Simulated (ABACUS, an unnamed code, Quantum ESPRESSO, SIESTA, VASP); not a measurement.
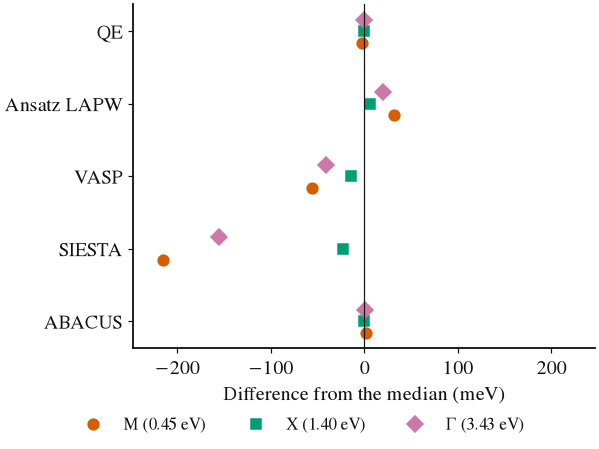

Lowest conduction level at each named k point, counted from the valence-band top at M, for PtS, space group P4_2/mmc, 4 atoms in the cell; a = 3.494 Å, c = 6.116 Å (tetragonal axes). Five programs ran PBE (no spin polarisation, no spin-orbit coupling) on the same cell and 8×8×5 k mesh. The plot shows each result less the median of the plane-wave and all-electron runs, which the legend gives.

Q: How well do the programs agree?

A: The plane-wave and all-electron programs (Quantum ESPRESSO, unnamed-code LAPW, VASP and ABACUS) agree within 89 meV at these points; their potentials differ as well, also in the shells treated as valence. SIESTA departs by up to −215 meV (at M).

```
         program          kind  valence electrons  M (eV)  X (eV)  Γ (eV)
          ABACUS   plane waves                 48   0.456   1.405   3.432
          SIESTA   local basis                 48   0.239   1.382   3.276
            VASP   plane waves                 32   0.398   1.391   3.390
    unnamed LAPW  all-electron                  –   0.486   1.411   3.451
Quantum ESPRESSO   plane waves                 44   0.452   1.405   3.431
```

Settings. PseudoDojo NC SR 0.4.1 PBE standard, 1143 eV cutoff, Fermi-Dirac smearing of 0.05 eV (ABACUS). PseudoDojo 0.4 standard (PBE files), Fermi-Dirac smearing of 0.05 eV (SIESTA). VASP PAW PBE potentials, release 64 (Pt, S), 520 eV cutoff, Fermi-Dirac smearing of 0.05 eV (VASP 6.6.1). all-electron LAPW, Fermi-Dirac smearing of 0.05 eV (unnamed code). SSSP 1.3 efficiency PBE, 748 eV cutoff, Fermi-Dirac smearing of 0.05 eV (Quantum ESPRESSO).

Spin-orbit coupling is left out, which matters for Pt. LDA, GGA and most meta-GGA functionals understate gaps. The cell comes from a database of computed structures, and whether it is the stable form of this composition wasn't checked. SIESTA: the basis of atomic orbitals isn't converged, which shifts gaps and empty levels.

Cost of the runs:

- unnamed code: 32 s of wall time on 2 threads of an Arm Neoverse V2, started by `dft run input.yaml --threads 2 --pin off --max-ram 6144MiB --backend cpu --events-out ev --progress --plain --runs-dir out`.
- VASP: started by `mpirun -np 1 vasp_std > vasp.out`.
- ABACUS: started by `OMP_NUM_THREADS=1 mpirun -np 4 abacus > log`.
- SIESTA: started by `siesta < PtS.fdf > PtS.out 2>&1`.

Each run was timed once on a host shared with other jobs, which can slow it. A time includes anything else that the run computed. The unnamed code was a development build. Times show the scale of the cost. The version of Quantum ESPRESSO was 7.5.
